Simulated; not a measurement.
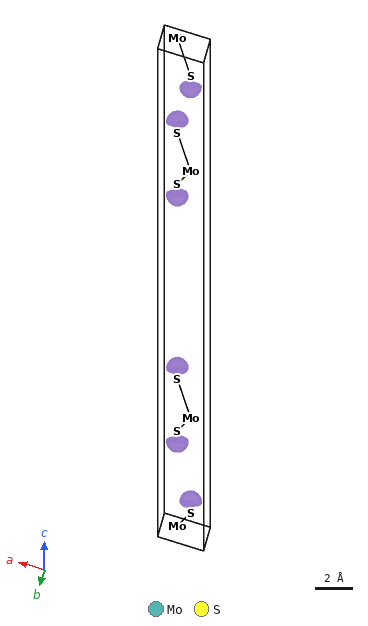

Figure. MoS₂. Isosurface of the electron localisation function at 0.9 (purple), seen at an oblique angle. Core shells and regions of very low density are left out. Sticks mark near contacts.

Space group P-6m2; a cell that goes back to a database of computed crystals (as listed there, or changed since), not necessarily the ambient phase.

Level of theory: Kohn-Sham DFT of a periodic cell, PBE, built-in PAW.

**Identify the bonds, lone pairs and shells in this picture.**

The surface consists of six lobes on S, pointing away from the bonds (lone pairs), counted in one cell of 9 atoms. Regions shared between cells count once. Profiles from the grid: Mo–S (2.41 Å): the ELF peaks at about 0.85 in the valence shell of S, 0.8 Å from its nucleus, and is about 0.45 at the midpoint.

Time and hardware: the PBE cell relaxation behind this (9 atoms in its input) took 32 s on 4 threads of Arm Neoverse V1, with a peak memory of 0.63 GiB. The host was shared, and the program was a development build.
